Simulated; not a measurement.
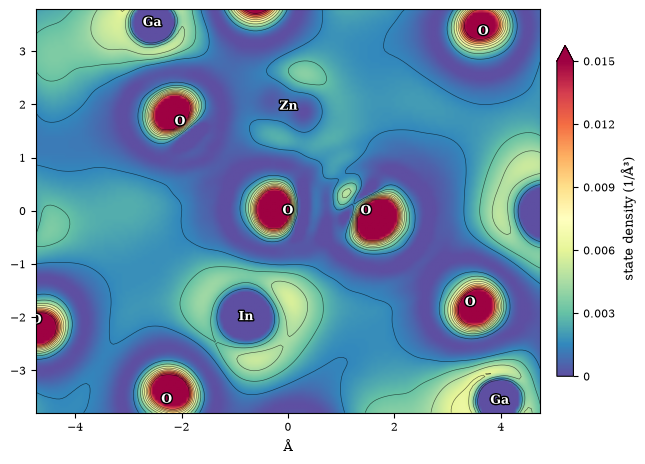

Interstitial O in ZnInGaO4 (42-site supercell, relaxed). Density of the Kohn–Sham states between +0.46 and +1.07 eV from the Fermi level (set midway between the highest filled and lowest empty level), scaled to one electron: a map on a plane through the defect site (centre) and two of its neighbours; periodic copies of the defect may show near the edges.

Host space group R3m; k mesh 2×2×1, Gaussian smearing of 0.05 eV; spin-polarised. The O atom has relaxed 1.4 Å away from where it was put; distances are from its end position. The host cell comes from a database of computed structures, not from a measurement. Periodic copies of the defect are only 5.8 Å apart, so its states may overlap. The defect started at one place with small seeded moments; other sites and spin states weren't tried.

Theory: DFT PBE, scalar-relativistic, plane waves, PAW.

In a PAW calculation such maps are meaningful between the atoms, not at the nuclei.

### Is this a localised defect state, and where does it sit?

The state is spread over much of the cell: about 10 % lies on the four atoms within 2.2 Å of the site, out of 43. Shares are sums over atomic cells sized by the Bader volumes. Projected on a minimal set of atomic orbitals, a measure other than the cells, its character is O 2s (30 %), In 5s (25 %) and Ga 4s (20 %). The window holds 0.5 one-electron states a cell. The perfect supercell's gap on this k mesh is 1.1 eV (semilocal functionals narrow gaps, and a coarse mesh can miss the band edges).

Run times: 2.5 min (state densities), 17 s (perfect supercell) and 4 min (neutral defect), on 4 threads of Arm Neoverse N1, on a shared host.
